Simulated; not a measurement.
**Run report: SiC, geometry relaxation (part 2 of 2)**

The same run, continued: SiC (16 atoms in the cell); DFT PBE, scalar-relativistic, plane waves, PAW, no spin polarisation; cutoff 420 eV, 12×12×2 k-mesh, Gaussian smearing of 0.02 eV. The structure derives from an entry of the Crystallography Open Database.

Output, continued
```
  k-point 0: bands = ["-5.9980", "-5.7147", "-5.6783", "-4.8250", "-4.8070", "-3.4954", "-3.4659", "-2.4847", "0.8390", "2.3017", "2.3389", "5.0210", "5.0411", "7.8076", "7.8351", "8.2107", "8.2107", "8.3025", "8.3025", "8.3910", "8.3910", "8.6711", "8.6711", "8.7370", "8.7370", "9.0977", "9.0977", "9.1567", "9.1567", "9.3056", "9.3327", "9.3327", "14.4141", "14.4787", "14.8029", "15.0653", "15.2575", "15.5008", "15.6300", "15.9454", "16.2451", "16.2451", "16.2690", "16.2690", "16.5762", "16.7294", "16.7294", "16.7732"]
  k-point 1: bands = ["-5.9226", "-5.9226", "-5.3245", "-5.3245", "-4.1878", "-4.1878", "-2.8086", "-2.8086", "1.2853", "1.2853", "3.6164", "3.6164", "6.4714", "6.4714", "8.2415", "8.2415", "8.2415", "8.2415", "8.5077", "8.5077", "8.5077", "8.5077", "8.8788", "8.8788", "8.9223", "8.9223", "8.9223", "8.9223", "9.2785", "9.2785", "9.2785", "9.2785", "14.4417", "14.4417", "14.9098", "14.9098", "15.4612", "15.4612", "15.7317", "15.7317", "16.2619", "16.2619", "16.2619", "16.2619", "16.5686", "16.5686", "16.6989", "16.6989"]
  k-point 2: bands = ["-5.8787", "-5.5964", "-5.5597", "-4.7097", "-4.6914", "-3.3865", "-3.3569", "-2.3845", "0.9475", "2.3906", "2.4281", "5.0569", "5.0780", "7.5257", "7.6302", "7.6841", "7.7121", "7.7797", "7.9734", "8.0995", "8.1680", "8.1802", "8.2388", "8.5300", "8.5804", "8.7008", "8.7404", "8.9073", "9.0249", "9.0735", "9.2320", "9.2861", "14.7301", "14.8192", "15.0287", "15.3070", "15.4061", "15.7198", "15.7289", "15.9526", "16.0338", "16.1333", "16.3256", "16.4180", "16.4405", "16.4531", "16.5827", "16.6697"]
  k-point 37: bands = ["-1.5308", "-1.5308", "-1.4168", "-1.4168", "-1.3977", "-1.3977", "-1.3499", "-1.3499", "1.8758", "1.8758", "2.1123", "2.1123", "2.1426", "2.1426", "2.5617", "2.5617", "3.4348", "3.4348", "4.0449", "4.0449", "4.2841", "4.2841", "4.7447", "4.7447", "6.1648", "6.1648", "6.5574", "6.5574", "6.7459", "6.7459", "7.3369", "7.3369", "12.9120", "12.9120", "13.2501", "13.2501", "14.0692", "14.0692", "15.5044", "15.5044", "15.7377", "15.7377", "17.8524", "17.8524", "18.1549", "18.1549", "18.3104", "18.3104"]
--- Relaxed structure (4 steps of the walk, 4 accepted, 1 SCFs on fresh bases) ---
  F+E_penalty+E_count = -7097.29055459 eV   max|allowed force component| = 1.287e-3 eV/Å   (the final SCF, on the basis selected at the relaxed cell)
  cell:  # Å, volume = 167.9514 Å³
    - [3.095250518931329, -6.013900083028071e-19, -5.671481653989012e-34]
    - [-1.5476252594656645, 2.6805655804714976, 1.1450614071985486e-33]
    - [-3.710869418650224e-33, 6.508747154934122e-33, 20.242369613279624]
  atoms:
    - { symbol: Si, position: [0.3333333333333333, 0.6666666666666666, 0.25010453031609464] }
    - { symbol: Si, position: [0.6666666666666666, 0.3333333333333333, 0.7501045303160947] }
    - { symbol: Si, position: [0.3333333333333333, 0.6666666666666666, 0.624993410375111] }
    - { symbol: Si, position: [0.6666666666666666, 0.3333333333333333, 0.12499341037511107] }
    - { symbol: Si, position: [-5.3348893073154235e-33, -9.627270254573467e-33, 9.086022595284799e-5] }
    - { symbol: Si, position: [4.769990165766622e-33, 9.248077990717178e-33, 0.5000908602259528] }
    - { symbol: Si, position: [0.3333333333333333, 0.6666666666666666, 0.8751806139358659] }
    - { symbol: Si, position: [0.6666666666666666, 0.3333333333333333, 0.3751806139358661] }
    - { symbol: C, position: [0.3333333333333333, 0.6666666666666666, 0.9689188762107059] }
    - { symbol: C, position: [0.6666666666666666, 0.3333333333333333, 0.468918876210706] }
    - { symbol: C, position: [-1.0667004076376573e-33, -4.426919207401552e-33, 0.09385958553288198] }
    - { symbol: C, position: [1.1690066165255818e-33, 4.047726943545267e-33, 0.593859585532882] }
    - { symbol: C, position: [0.3333333333333333, 0.6666666666666666, 0.34411814544616026] }
    - { symbol: C, position: [0.6666666666666666, 0.3333333333333333, 0.8441181454461604] }
    - { symbol: C, position: [0.3333333333333333, 0.6666666666666666, 0.7187339779572269] }
    - { symbol: C, position: [0.6666666666666666, 0.3333333333333333, 0.21873397795722707] }
```

Trajectory as extended XYZ (Å, eV, eV/Å), 5 frames, from step=1 to step=5
```
16
Lattice="3.0790 0.0000 0.0000 -1.5395 2.6665 0.0000 0.0000 0.0000 20.1460" Properties=species:S:1:pos:R:3:forces:R:3 step=1 energy=-7097.26147 pressure_GPa=3.41
Si    0.0000    1.7777    5.0365    0.0000   0.0000   0.0834
Si    1.5395    0.8888   15.1095    0.0000   0.0000   0.0834
Si    0.0000    1.7777   12.5913    0.0000   0.0000   0.0684
Si    1.5395    0.8888    2.5183    0.0000   0.0000   0.0684
Si    0.0000    0.0000    0.0000    0.0000   0.0000   0.0820
Si    0.0000    0.0000   10.0730    0.0000   0.0000   0.0820
Si    0.0000    1.7777   17.6277    0.0000   0.0000   0.0705
Si    1.5395    0.8888    7.5548    0.0000   0.0000   0.0705
C     0.0000    1.7777   19.5215    0.0000   0.0000  -0.0928
C     1.5395    0.8888    9.4485    0.0000   0.0000  -0.0928
C     0.0000    0.0000    1.8937    0.0000   0.0000  -0.0730
C     0.0000    0.0000   11.9667    0.0000   0.0000  -0.0730
C     0.0000    1.7777    6.9302    0.0000   0.0000   0.0188
C     1.5395    0.8888   17.0032    0.0000   0.0000   0.0188
C     0.0000    1.7777   14.4850    0.0000   0.0000  -0.1572
C     1.5395    0.8888    4.4120    0.0000   0.0000  -0.1572
16
Lattice="3.0872 0.0000 0.0000 -1.5436 2.6736 0.0000 0.0000 0.0000 20.2064" Properties=species:S:1:pos:R:3:forces:R:3 step=2 energy=-7097.28149 pressure_GPa=1.54
Si    0.0000    1.7824    5.0534    0.0000   0.0000   0.0223
Si    1.5436    0.8912   15.1567    0.0000   0.0000   0.0223
Si    0.0000    1.7824   12.6280    0.0000   0.0000   0.0588
Si    1.5436    0.8912    2.5248    0.0000   0.0000   0.0588
Si    0.0000    0.0000    0.0006    0.0000   0.0000   0.0544
Si    0.0000    0.0000   10.1038    0.0000   0.0000   0.0544
Si    0.0000    1.7824   17.6826    0.0000   0.0000   0.0478
Si    1.5436    0.8912    7.5794    0.0000   0.0000   0.0478
C     0.0000    1.7824   19.5794    0.0000   0.0000  -0.0591
C     1.5436    0.8912    9.4762    0.0000   0.0000  -0.0591
C     0.0000    0.0000    1.8977    0.0000   0.0000  -0.0493
C     0.0000    0.0000   12.0009    0.0000   0.0000  -0.0493
C     0.0000    1.7824    6.9530    0.0000   0.0000  -0.0071
C     1.5436    0.8912   17.0562    0.0000   0.0000  -0.0071
C     0.0000    1.7824   14.5252    0.0000   0.0000  -0.0678
C     1.5436    0.8912    4.4220    0.0000   0.0000  -0.0678
16
Lattice="3.0957 0.0000 0.0000 -1.5478 2.6810 0.0000 0.0000 0.0000 20.2366" Properties=species:S:1:pos:R:3:forces:R:3 step=3 energy=-7097.28558 pressure_GPa=-0.00
Si    0.0000    1.7873    5.0605    0.0000   0.0000   0.0234
Si    1.5478    0.8937   15.1788    0.0000   0.0000   0.0234
Si    0.0000    1.7873   12.6477    0.0000   0.0000   0.0077
Si    1.5478    0.8937    2.5294    0.0000   0.0000   0.0077
Si    0.0000    0.0000    0.0015    0.0000   0.0000   0.0129
Si    0.0000    0.0000   10.1198    0.0000   0.0000   0.0129
Si    0.0000    1.7873   17.7099    0.0000   0.0000   0.0161
Si    1.5478    0.8937    7.5916    0.0000   0.0000   0.0161
C     0.0000    1.7873   19.6080    0.0000   0.0000  -0.0132
C     1.5478    0.8937    9.4897    0.0000   0.0000  -0.0132
C     0.0000    0.0000    1.9002    0.0000   0.0000  -0.0166
C     0.0000    0.0000   12.0185    0.0000   0.0000  -0.0166
C     0.0000    1.7873    6.9638    0.0000   0.0000  -0.0108
C     1.5478    0.8937   17.0821    0.0000   0.0000  -0.0108
C     0.0000    1.7873   14.5454    0.0000   0.0000  -0.0194
C     1.5478    0.8937    4.4271    0.0000   0.0000  -0.0194
16
Lattice="3.0953 0.0000 0.0000 -1.5476 2.6806 0.0000 0.0000 0.0000 20.2424" Properties=species:S:1:pos:R:3:forces:R:3 step=4 energy=-7097.28567 pressure_GPa=-0.00
Si    0.0000    1.7870    5.0627    0.0000   0.0000   0.0008
Si    1.5476    0.8935   15.1839    0.0000   0.0000   0.0008
Si    0.0000    1.7870   12.6513    0.0000   0.0000   0.0012
Si    1.5476    0.8935    2.5302    0.0000   0.0000   0.0012
Si    0.0000    0.0000    0.0018    0.0000   0.0000   0.0011
Si    0.0000    0.0000   10.1230    0.0000   0.0000   0.0011
Si    0.0000    1.7870   17.7157    0.0000   0.0000   0.0009
Si    1.5476    0.8935    7.5945    0.0000   0.0000   0.0009
C     0.0000    1.7870   19.6132    0.0000   0.0000  -0.0013
C     1.5476    0.8935    9.4920    0.0000   0.0000  -0.0013
C     0.0000    0.0000    1.8999    0.0000   0.0000  -0.0008
C     0.0000    0.0000   12.0211    0.0000   0.0000  -0.0008
C     0.0000    1.7870    6.9658    0.0000   0.0000  -0.0012
C     1.5476    0.8935   17.0870    0.0000   0.0000  -0.0012
C     0.0000    1.7870   14.5489    0.0000   0.0000  -0.0006
C     1.5476    0.8935    4.4277    0.0000   0.0000  -0.0006
16
Lattice="3.0953 0.0000 0.0000 -1.5476 2.6806 0.0000 0.0000 0.0000 20.2424" Properties=species:S:1:pos:R:3:forces:R:3 step=5 energy=-7097.29055 pressure_GPa=0.05
Si    0.0000    1.7870    5.0627    0.0000   0.0000   0.0008
Si    1.5476    0.8935   15.1839    0.0000   0.0000   0.0008
Si    0.0000    1.7870   12.6513    0.0000   0.0000   0.0012
Si    1.5476    0.8935    2.5302    0.0000   0.0000   0.0012
Si    0.0000    0.0000    0.0018    0.0000   0.0000   0.0011
Si    0.0000    0.0000   10.1230    0.0000   0.0000   0.0011
Si    0.0000    1.7870   17.7157    0.0000   0.0000   0.0009
Si    1.5476    0.8935    7.5945    0.0000   0.0000   0.0009
C     0.0000    1.7870   19.6132    0.0000   0.0000  -0.0013
C     1.5476    0.8935    9.4920    0.0000   0.0000  -0.0013
C     0.0000    0.0000    1.8999    0.0000   0.0000  -0.0008
C     0.0000    0.0000   12.0211    0.0000   0.0000  -0.0008
C     0.0000    1.7870    6.9658    0.0000   0.0000  -0.0013
C     1.5476    0.8935   17.0870    0.0000   0.0000  -0.0013
C     0.0000    1.7870   14.5489    0.0000   0.0000  -0.0007
C     1.5476    0.8935    4.4277    0.0000   0.0000  -0.0007
```

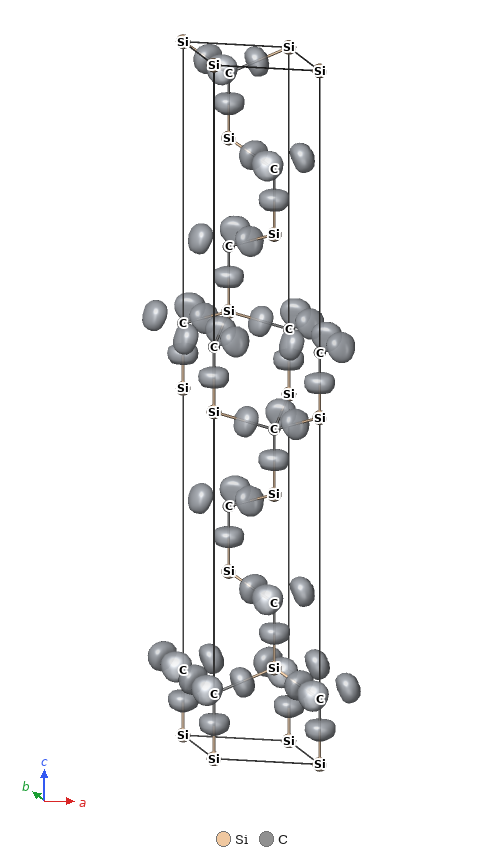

Figure 1. Isosurface of the ELF at 0.85 (grey), seen slightly off an axis. Only the valence region is drawn (cores and ρ < 0.01 e/Å³ removed). Sticks mark near contacts. The outline is the cell set on symmetry axes. The ELF exceeds this value in 32 regions between bonded C–Si atoms (shared pairs), counted in one cell of 16 atoms.  Values along some short contacts: Si–C (1.89 Å): the ELF peaks at about 0.95 between the atoms, which marks localised, shared-pair bonding. The plotted fields are those of the smooth pseudo-waves, so they aren't physical inside the PAW spheres.

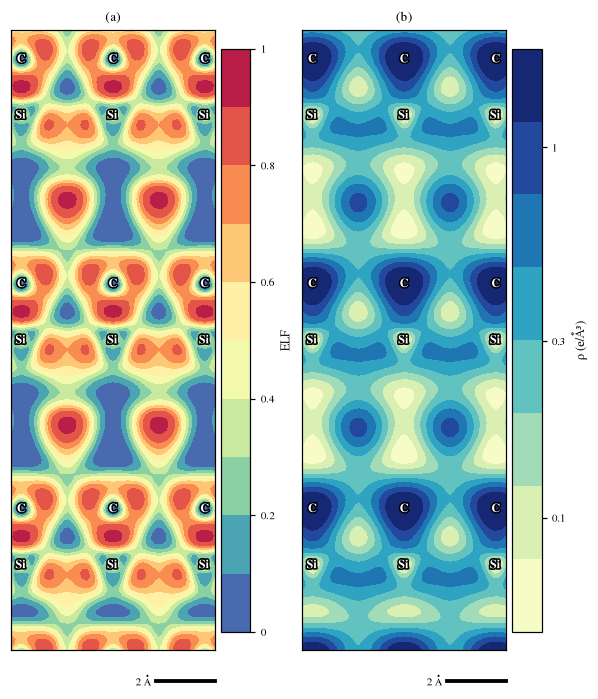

Figure 2. (a) ELF; (b) valence electron density on the (010) plane of the conventional cell. Atoms in the plane: Si and C. Away from the nuclei the density in this plane falls to 0.05 e/Å³ at its lowest.

This output came from the following input.

Input file
```yaml
crystal:
  lattice:
    - [3.079, 0.0, 0.0]
    - [-1.5395, 2.6664922183, 0.0]
    - [0.0, 0.0, 20.146]
  atoms:
    - { symbol: Si, position: [0.3333333333, 0.6666666667, 0.25] }
    - { symbol: Si, position: [0.6666666667, 0.3333333333, 0.75] }
    - { symbol: Si, position: [0.3333333333, 0.6666666667, 0.625] }
    - { symbol: Si, position: [0.6666666667, 0.3333333333, 0.125] }
    - { symbol: Si, position: [0.0, 0.0, 0.0] }
    - { symbol: Si, position: [0.0, 0.0, 0.5] }
    - { symbol: Si, position: [0.3333333333, 0.6666666667, 0.875] }
    - { symbol: Si, position: [0.6666666667, 0.3333333333, 0.375] }
    - { symbol: C, position: [0.3333333333, 0.6666666667, 0.969] }
    - { symbol: C, position: [0.6666666667, 0.3333333333, 0.469] }
    - { symbol: C, position: [0.0, 0.0, 0.094] }
    - { symbol: C, position: [0.0, 0.0, 0.594] }
    - { symbol: C, position: [0.3333333333, 0.6666666667, 0.344] }
    - { symbol: C, position: [0.6666666667, 0.3333333333, 0.844] }
    - { symbol: C, position: [0.3333333333, 0.6666666667, 0.719] }
    - { symbol: C, position: [0.6666666667, 0.3333333333, 0.219] }
basis:
  ecutwfc: 420
kpoints:
  mp_grid: { grid: [12, 12, 2] }
hamiltonian:
  xc: pbe
scf:
  occupations: { method: gaussian, width: 0.02 }
output:
  forces: true
  stress: true
  eigenvalues: true
  write_density: true
  write_potential: true
  elf: true
  volumetric_format: npy
relax:
  adjacent_minimum: "off"
  f_tol: 0.005
  max_steps: 80
  cell: { stress_tol: 0.05 }
```

Launch command:
```bash
dft run input.yaml --threads 4 --pin off --max-ram 10240MiB --backend cpu --events-out ev --progress --plain --runs-dir out
```

Results in brief

```json
{"quantity": "outcome", "value": "converged"}
{"quantity": "space group (tolerance 0.01 Å)", "value": "P6₃mc (186)"}
{"quantity": "electrons treated", "value": "64"}
{"quantity": "free energy", "value": "−7097.2906 eV"}
{"quantity": "Fermi energy", "value": "10.222 eV"}
{"quantity": "gap on the k-point mesh", "value": "1.78 eV"}
{"quantity": "pressure", "value": "0.05 GPa"}
{"quantity": "final volume", "value": "167.95 Å³"}
{"quantity": "largest force (length of the vector) at the end", "value": "0.001 eV/Å"}
{"quantity": "final cell", "value": "a = 3.095 Å, b = 3.095 Å, c = 20.242 Å, α = 90.00°, β = 90.00°, γ = 120.00°"}
{"quantity": "hardware", "value": "4 threads of AMD EPYC (Zen 3), 189 GiB of memory available, shared host"}
{"quantity": "wall time", "value": "1.7 min (CPU time 5.6 min)"}
{"quantity": "peak memory", "value": "0.7 GiB"}
```
